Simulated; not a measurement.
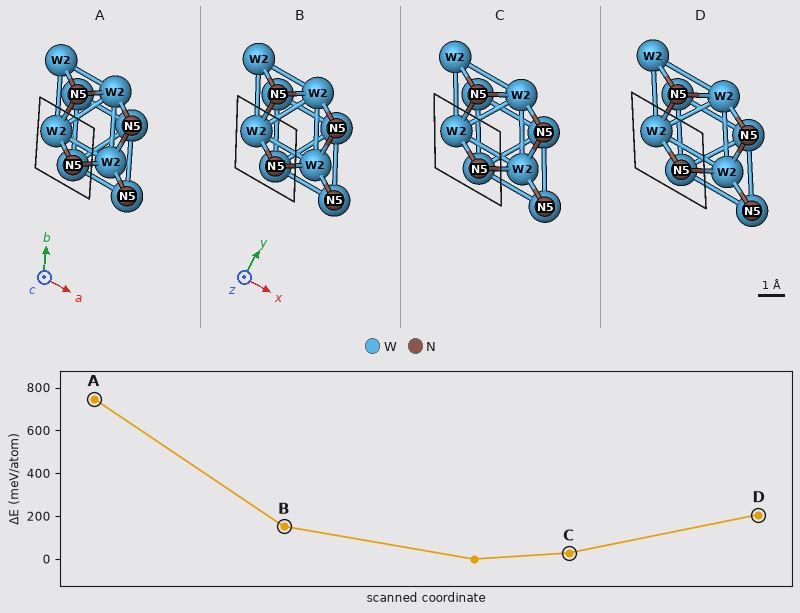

A scan of solid W2N3 (P6_3/mmc) along one coordinate. x, y and z are the Cartesian axes of the input. The picture is a ball-and-stick view of the cell of the calculation, repeated 2 × 2 × 1 with one cell outlined, seen along the c axis.

All numbers below come from DFT PBE+D3(BJ), scalar-relativistic, plane waves, PAW. (plane-wave cutoff 420 eV; k-point mesh 18 × 18 × 4; occupations gaussian; smearing width 0.15 eV; no spin polarisation). Energies (free energies at the smearing named) are counted from the relaxed crystal.

Which coordinate changes from frame to frame?

Answer. The cell is strained along x alone, with the atoms kept at their fractional coordinates. In the frames the strain is −0.15 (A), −0.075 (B), 0.0375 (C), 0.1125 (D). The lowest computed point lies at the strain 0.00 (0 meV/atom). At the ends of the scan the energy is 749 meV/atom (−0.15) and 207 meV/atom (0.1125). The distortion takes the space group from P6_3/mmc to Cmcm. At the strain −0.15 the cell of the drawing goes a 2.895 → 2.460 Å, b 2.895 → 2.792 Å, γ 120.0° → 116.1°.

Run times: 5 of the runs behind this (PBE+D3(BJ) single point; inputs of 10 atoms) took 40 to 67 s of wall time each (median 49 s), on 2 threads of Arm Neoverse V1 or Intel Xeon at 2.5 GHz (Skylake/Cascade Lake). The hosts were shared with other jobs. The program was a development build.
